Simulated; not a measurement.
## Single-point calculation of Rh

- system: Rh (P6₃/mmc, 2 atoms in the cell)
- method: DFT r2SCAN, scalar-relativistic, plane waves, PAW, no spin polarisation

The structure derives from a Materials Project entry. It belongs to a series of runs on one base structure; here: strain -0.030 along x and y, +0.015 along z, atoms carried along. Figures and captions count atoms from 1; the log counts them from 0 in places.

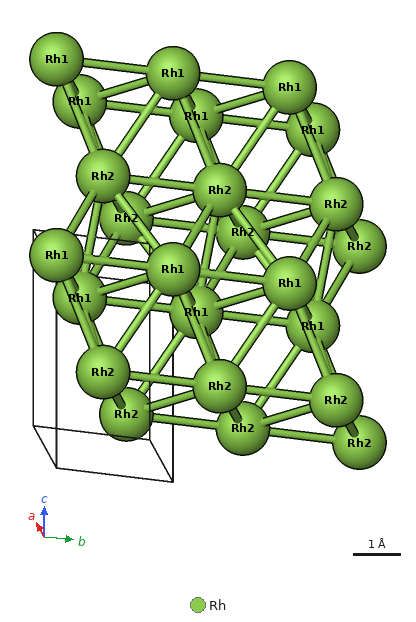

**Figure 1.** The structure as given in the input (ball-and-stick view of the cell of the calculation, repeated 2 × 3 × 2, seen at an oblique angle; atoms are numbered from 1 in the order of the input). An atom can appear more than once, as a periodic image.

**Input**
```yaml
crystal:
  lattice:
    - [2.649049671, 0.0, 0.0]
    - [-1.3245248355, 2.2941443109, 0.0]
    - [0.0, 0.0, 4.494916335]
  atoms:
    - { symbol: Rh, position: [0.6666666667, 0.3333333333, 0.75] }
    - { symbol: Rh, position: [0.3333333333, 0.6666666667, 0.25] }
basis:
  ecutwfc: 500
kpoints:
  mp_grid: { grid: [18, 18, 12] }
hamiltonian:
  xc: r2scan
scf:
  occupations: { method: gaussian, width: 0.15 }
output:
  forces: true
  stress: true
  eigenvalues: true
  write_density: true
  write_potential: true
  elf: true
  volumetric_format: npy
```

Machine: 1 thread of Intel Xeon (Sapphire Rapids), 32 GiB of memory available, shared host.

Launch command:
```bash
dft run input.yaml --threads 1 --pin off --max-ram 2560MiB --backend cpu --events-out ev --progress --plain --runs-dir out
```

**The program's output**
```
Engine: dft, x86_64-unknown-linux-gnu
Pseudopotentials: kind: paw
Pseudopotential: Rh, paw, valence charge 17, recommended cutoff 500 eV (meta_gga), Rh.paw
Functional definition: r2SCAN
  parameter k0 = 0.174
  parameter k1 = 0.065
  parameter a1 = 4.9479
  exchange = r2scan_x(k0 = k0, k1 = k1, a1 = a1)
  correlation = r2scan_c
Crystal: 2 atoms, lattice volume = 27.317 Å³
Basis set: ecut = 500 eV, 701 PW (Γ), exchange–correlation on 80×80×144 points (64 copies of the dense FFT grid, shifted against one another)
Bands: 21, of which v1, the nominal top of the filled ones, is band 17 counted from 1 (16 counted from 0)
Symmetry: 24 space group operations
Space group: P63/mmc (ITA 194), of the structure as read, at distance tolerance 3.0e-5 Å
k-points: 259 of 3888
Non-local potential: Rh, projectors of the file, l = 0: 3, l = 1: 2, l = 2: 2, l = 3: 1
PAW form: soft (Blöchl's): semilocal exchange-correlation on the pseudo side does not see the compensation charge
PAW frozen core: Rh, regenerated for the run's functional (the file was generated under x = pbe(κ = 0.804, μ = 0.2195149727645171), c = pbe(β = 0.06672455060314922))
PAW one-centre angular grid: Rh, 590 points (default); XC on 160 Gauss nodes
Initial density: superposition of atomic densities (neutral atoms: chi_scale 0, normalization atom), corrected by the library's trained network
Initial wavefunctions: pseudopotential atomic-orbital guess
Functional: x = r2scan, c = r2scan; τ floored in thin density (d = 2e-4 eV/Å³)
SCF iter   1: F=—  HF=-12830.406315 eV  |F-HF|=—  |Δ(HF+E_count)|=         —  Δρ=1.11e-2  dr2=8.22e-3  dr2_τ=1.44e-2  ethr=1.77e-3  ⟨swp⟩=5.1  Hψ=22032  notcnv=0
preconditioner: auto → Kerker (q_TF=auto, 2.830 Å⁻¹)  [metal: Δε(μ)=0.009 eV  Ē_g=7.958 eV  σ=0.150 eV  W_gap=0.03  n_scr=10 (ndim 8)  ℏωp=30.1 eV  f_vac=0.000  D(μ)=3.11/eV (n_scr^D=36)]
SCF iter   2: F=—  HF=-12830.428219 eV  |F-HF|=—  |Δ(HF+E_count)|=   2.19e-2  Δρ=6.69e-3  dr2=4.01e-3  dr2_τ=5.02e-4  ethr=2.42e-5  ⟨swp⟩=2.0  Hψ=9806  notcnv=0
SCF iter   3: F=—  HF=-12830.429912 eV  |F-HF|=—  |Δ(HF+E_count)|=   1.69e-3  Δρ=7.13e-4  dr2=5.99e-5  dr2_τ=7.07e-5  ethr=1.18e-5  ⟨swp⟩=2.0  Hψ=7602  notcnv=0
SCF iter   4: F=—  HF=-12830.429995 eV  |F-HF|=—  |Δ(HF+E_count)|=   8.29e-5  Δρ=2.66e-4  dr2=5.00e-6  dr2_τ=4.66e-6  ethr=1.76e-7  ⟨swp⟩=2.0  Hψ=9899  notcnv=0
SCF iter   5: F=—  HF=-12830.430000 eV  |F-HF|=—  |Δ(HF+E_count)|=   5.21e-6  Δρ=6.11e-5  dr2=7.55e-7  dr2_τ=7.89e-8  ethr=1.47e-8  ⟨swp⟩=2.0  Hψ=7660  notcnv=0
SCF iter   6: F=-12830.430001 eV  HF=-12830.430001 eV  |F-HF|=5.21e-8  |Δ(HF+E_count)|=   7.03e-7  Δρ=1.87e-5  dr2=7.81e-8  dr2_τ=6.44e-9  ethr=2.94e-10  ⟨swp⟩=6.3  Hψ=35283  notcnv=0
SCF 1 converged in 6 iterations: F = -12830.430001 eV  dr2 = 7.81e-8
  greatest PAW one-centre occupation: 1.000 electrons in one spin orbital (limit 2), on the Rh atom at site 1 (counted from 0), in its partial waves of l = 0
```

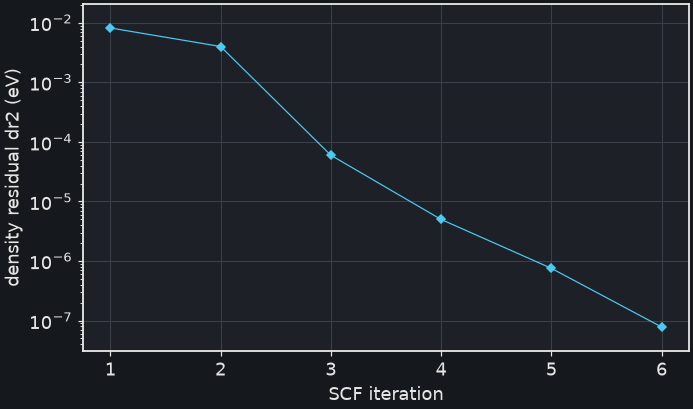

**Figure 2.** Convergence of the self-consistent field: density residual dr2 against the SCF iteration. The residual falls at every step.

```
SCF converged after 6 iterations
Free energy (F): -12830.430001 eV
Harris-Foulkes:  -12830.430001 eV  (|F-HF|=5.21e-8)
Internal energy: -12830.395116 eV  (E = F + TS)
E sigma→0 (E₀):  -12830.412558 eV
Entropy (-TS):   -0.034885 eV (-17.442 meV/atom)
Fermi energy:    22.456253 eV
--- Per-component energies (eV) ---
  E_band       = -198.616654
  E_kinetic    = 1147.190645
  E_local      = -3115.677016  (includes V_loc(G=0)·N_el)
  E_nonlocal   = 711.066166
  E_hartree    = 1097.266280
  E_xc         = -433.806659
  E_vxc        = -628.562798  (∫ρ·V_xc dr)
  E_paw        = -7208.584644  (= ΣΔE_a)
  E_vpaw       = -549.685523  (= ΣTr[D̂ρ^β])
  E_aug_tail   = 0.001298  (compensation charges beyond the density's cutoff)
  E_vtau       = 42.530392  (kinetic-family band-sum trace: ∫τ·v_τ [+ j·A + Jᵃ·Aᵃ] dr)
  E_ewald      = -5027.111267
  E_core_change = -0.739919  (= ΣΔE_core)
  E_smearing   = -0.034885  (= −TS)
  E_closure    = -0.000000  (closes the sum)
  Σ components = -12830.430001   (vs F -12830.430001, Δ=0.00e0)
--- Forces (eV/Å), atoms counted from 1 ---
  atom   1  Rh    -0.00000000    -0.00000000    -0.00000000
  atom   2  Rh    -0.00000000     0.00000000     0.00000000
  max |Σ_I F_I| component: 1.85e-17 eV/Å
--- Stress (GPa, compression-positive) ---
        7.405148      -0.000000      -0.000000
        0.000000       7.405148      -0.000000
       -0.000000      -0.000000      -6.233838
  P = ⅓ Tr σ = 2.8588 GPa (28.588 kbar)
--- Band table (eV; the first three rows and the last of 259) ---
  k-point 0: bands = ["-58.7427", "-58.6354", "-26.1045", "-25.4509", "-25.4509", "-25.3854", "-25.3630", "-25.3630", "14.1981", "16.0124", "18.8669", "19.3168", "19.3168", "19.7680", "19.7680", "20.8168", "20.8168", "22.6487", "22.6487", "22.8897", "30.9378"]
  k-point 1: bands = ["-58.7409", "-58.6373", "-26.0927", "-25.4494", "-25.4494", "-25.3980", "-25.3645", "-25.3645", "14.2674", "16.0280", "18.8453", "19.2997", "19.2997", "19.7438", "19.7438", "20.8755", "20.8755", "22.6218", "22.6392", "22.6392", "31.2891"]
  k-point 2: bands = ["-58.7356", "-58.6427", "-26.0578", "-25.4450", "-25.4450", "-25.4350", "-25.3689", "-25.3689", "14.4700", "16.0699", "18.7873", "19.2610", "19.2610", "19.6764", "19.6764", "21.0359", "21.0359", "21.9432", "22.6059", "22.6059", "32.2170"]
  k-point 258: bands = ["-58.5777", "-58.5777", "-25.9951", "-25.9951", "-25.8867", "-25.8867", "-25.5302", "-25.5302", "17.4926", "17.4926", "18.0504", "18.0504", "19.1805", "19.1805", "20.4458", "20.4458", "22.7595", "22.7595", "30.7102", "30.7102", "32.8099"]
```

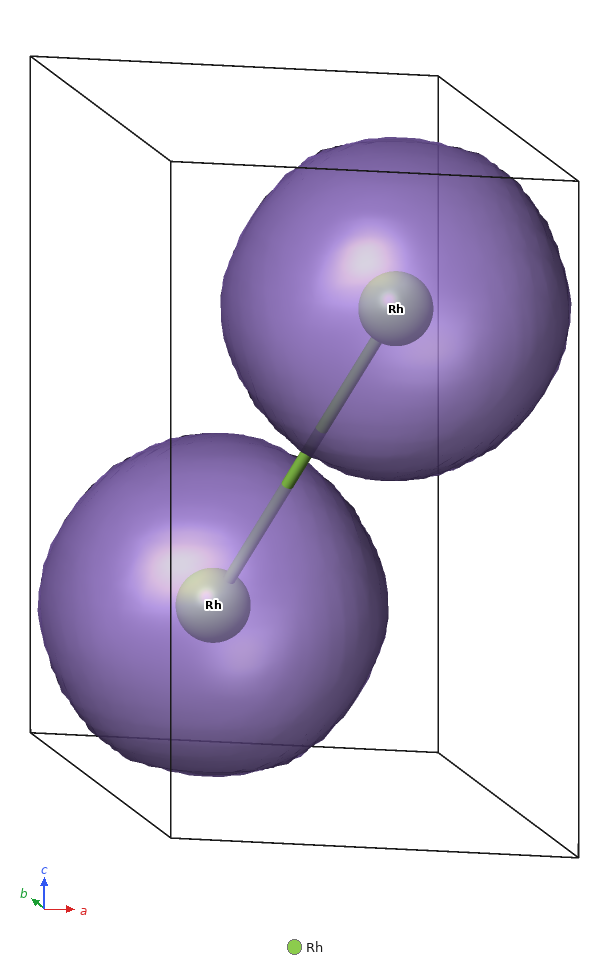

**Figure 3.** Isosurface of the valence pseudo-density at 0.5 e/Å³ (purple), seen slightly off an axis. Sticks mark near contacts. The outline is the cell set on symmetry axes. At this value the density breaks into separate islands; it holds about 85 % of the electrons treated as valence (semicore included). It is pinched off along the Rh–Rh (2.65 Å) and Rh–Rh (2.72 Å) contacts. On the grid the lowest density along these lines, outside the cores, is 0.39 e/Å³ (Rh–Rh, 2.65 Å) and 0.35 e/Å³ (Rh–Rh, 2.72 Å). The plotted fields are those of the smooth pseudo-waves, so they aren't physical inside the PAW spheres.

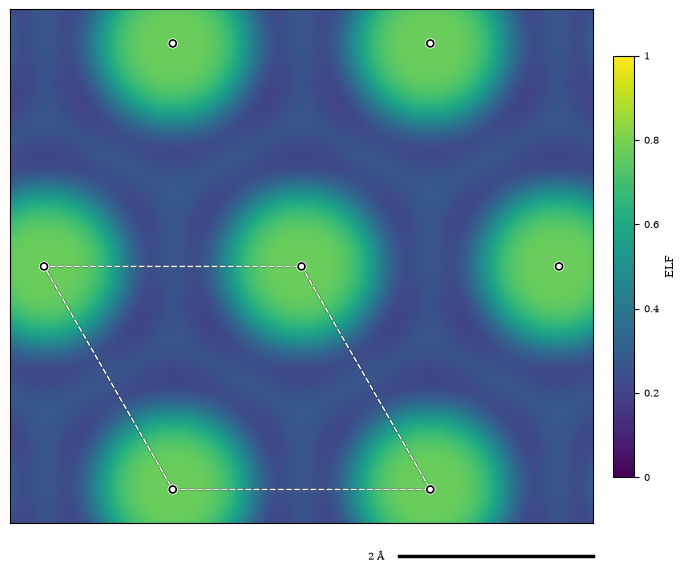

**Figure 4.** ELF on the (001) plane of the conventional cell. Circles mark the nuclei in the plane (Rh). Atoms in the plane: Rh. Rh–Rh (2.65 Å): the ELF is about 0.25 at the midpoint; no localised pair between them. The strong features right at Rh lie inside the PAW spheres (semicore, d or f shells) and say nothing about bonding.

**Summary**

| quantity | value |
| --- | --- |
| outcome | converged |
| space group (tolerance 0.01 Å) | P6₃/mmc (194) |
| electrons treated | 34 |
| free energy | −12830.4300 eV |
| Fermi energy | 22.456 eV |
| gap on the k-point mesh | none (metallic) |
| pressure | 2.86 GPa |
| largest force (length of the vector) | under 0.001 eV/Å |
| wall time | 13 s |
| peak memory | 0.51 GiB |
